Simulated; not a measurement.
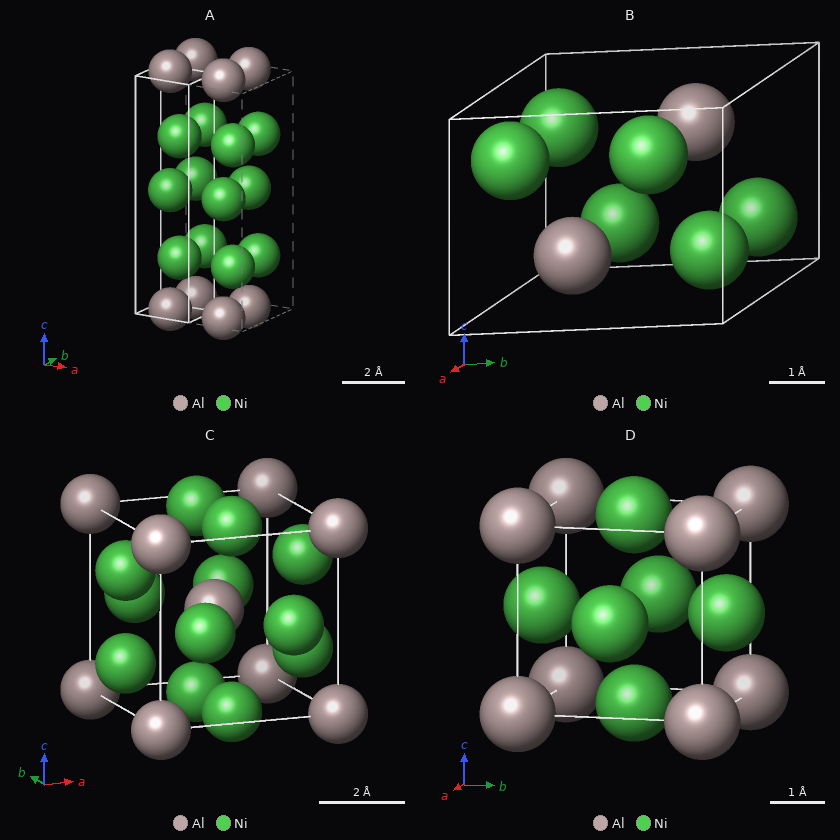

Four structures of AlNi3, each relaxed to rest (conventional cells in solid outline, small ones repeated, each panel with its own scale). Method: DFT PBE, scalar-relativistic, plane waves, PAW, with collinear spins.

**Name the structure in each panel.**

A: 4 atoms a cell on a primitive hexagonal lattice, P-6m2; B: 8 atoms a cell on a primitive hexagonal lattice, P6_3/mmc; C: Cr₃Si (A15) type, Pm-3n; D: Cu₃Au (L1₂) type, Pm-3m.

**Which of these is lowest in energy, and how far above it do the others lie?**

D, then B (+12 meV/atom), C (+176 meV/atom) and A (+276 meV/atom), energies at zero smearing.

**Collect the results in a table.**

| panel | structure | E − E(lowest) (meV/atom) | volume (Å³/atom) | gap (eV) |
| --- | --- | --- | --- | --- |
| D | Pm-3m | 0 | 11.3 | metal |
| B | P6_3/mmc | 12 | 11.4 | metal |
| C | Pm-3n | 176 | 11.7 | metal |
| A | P-6m2 | 276 | 11.7 | metal |

Some of these may be structure types tried for this composition rather than known phases, and the most stable form need not be among them. Gaps are taken on the k-mesh or band path of each run.

Run times: 4 timed runs behind this (PBE cell relaxation; inputs of 4 to 8 atoms) took 1.8 to 9.7 min of wall time each, on 1 to 2 threads of various Arm Neoverse and Intel Xeon processors (where recorded). Some hosts were shared, so the times are rough. The program was a development build.
